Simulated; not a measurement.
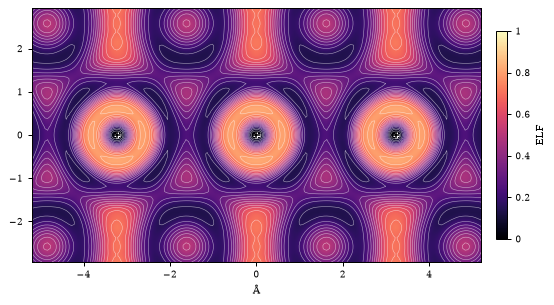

The ELF on a plane through atoms (crosses mark nuclei in the plane).

Method: DFT PBE, scalar-relativistic, plane waves, PAW.

Candidates:
A. AlP, a = 3.89 Å, b = 3.89 Å, c = 6.38 Å, α = 90.00°, β = 90.00°, γ = 120.00°. Space group P6₃mc; a structure from a database of computed crystals, not necessarily the ambient phase.
B. Zr, a = 3.23 Å, b = 3.23 Å, c = 5.17 Å, α = 90.00°, β = 90.00°, γ = 120.00°. Space group P6₃/mmc.
C. YNiC2, a = 3.61 Å, b = 4.52 Å, c = 6.00 Å, α = 90.00°, β = 90.00°, γ = 90.00°. Space group Amm2; a structure from a database of computed crystals, not necessarily the ambient phase; computed without spin polarisation.

Question: Which system is this?

Answer: Candidate B: Zr on the (100) plane of the conventional cell, which holds Zr. Zr–Zr (3.23 Å): the ELF is about 0.25 at the midpoint; no shared electron pair shows on this line.

Wall time of the runs: PBE cell relaxation (2 runs, 2 to 4 atoms), 10 to 11 s each on 2 threads of Arm Neoverse V1; PBE single point (4 atoms), 3 min on one thread of Arm Neoverse V2. Each time covers all that its run computed. The hosts were shared with other jobs. The program was a development build.
